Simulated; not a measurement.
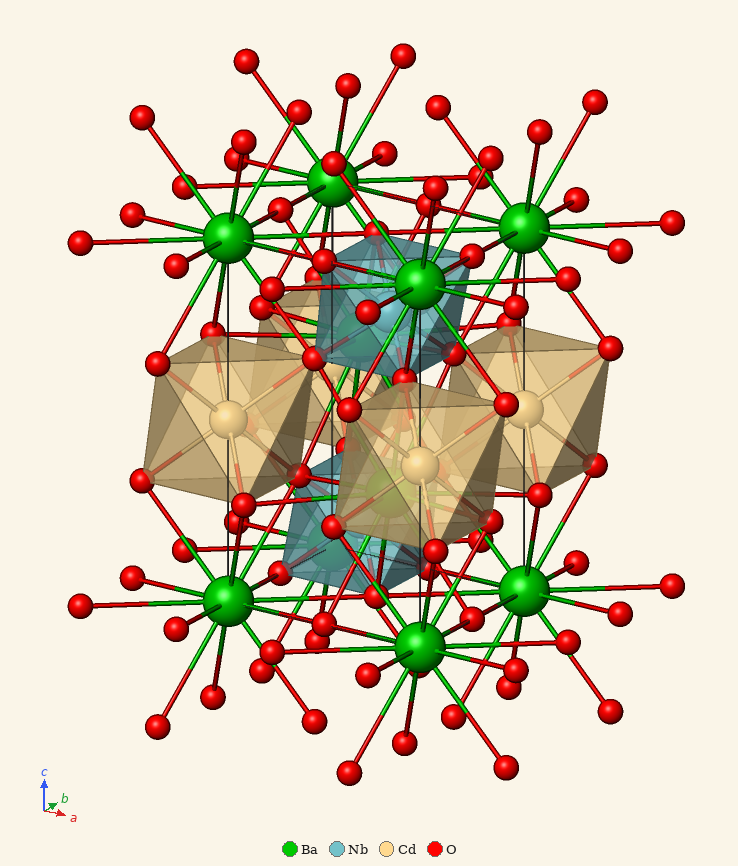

The crystal in a polyhedral representation, seen slightly off an axis. Atoms at the boundary of the conventional unit cell (the box) are drawn once for each face, edge or corner they touch. A few atoms beyond the faces are included.

Ba3Nb2CdO9, space group P-3m1 (No. 164), a = 5.891 Å, b = 5.891 Å, c = 7.272 Å, α = 90.00°, β = 90.00°, γ = 120.00°. Its origin is a structure listed in the Materials Project. Earlier steps of the study may have refined or changed the cell and positions. It went into a calculation with the program.

This one geometry was computed with an electronic-structure code (DFT, plane waves, PAW) at five levels of theory: HSE06, r2SCAN, PBE with spin-orbit coupling, PBE and PBE0. It was relaxed beforehand with r2SCAN.

### Which level gives the highest pressure at this volume, and what does that say about its equilibrium volume?

Highest: PBE with spin-orbit coupling (3.1 GPa) and PBE (3.1 GPa), which points to the largest equilibrium volume. Lowest, with the smallest volume: HSE06 (-1.7 GPa) and PBE0 (-1.7 GPa). Levels within 0.5 GPa of each other can't be told apart.

### How does the band gap change with the level of theory?

PBE with spin-orbit coupling: a gap of 3.06 eV, indirect; PBE: a gap of 3.09 eV, indirect; r2SCAN: a gap of 3.50 eV, indirect; HSE06: a gap of 4.49 eV, indirect; PBE0: a gap of 5.24 eV, indirect.

### Collect the results in a table.

| level | cutoff (eV) | k-mesh of the run's cell | gap (eV) | pressure (GPa) |
| --- | --- | --- | --- | --- |
| HSE06 | 420 | 6×6×2 | 4.49 | -1.7 |
| r2SCAN | 500 | 6×6×4 | 3.50 | 0.0 |
| PBE with spin-orbit coupling | 420 | 6×6×4 | 3.06 | 3.1 |
| PBE | 420 | 6×6×4 | 3.09 | 3.1 |
| PBE0 | 420 | 6×6×2 | 5.24 | -1.7 |

Gaps are taken on the k-mesh, the band path or extra points of each run.

Time and hardware: 5 timed runs behind this (inputs of 15 atoms) needed 4.4 s to 2.3 min of wall time each (median 7 s), on one NVIDIA H100 GPU, with 2 threads of AMD EPYC 7R13 (Zen 3). For example: r2SCAN single point, 4.4 s; PBE band structure, 4.5 s; HSE06 single point, 2.3 min; PBE0 single point, 2.3 min. This isn't a like-for-like benchmark. The hosts were shared, so the times are rough. The program was a development build.
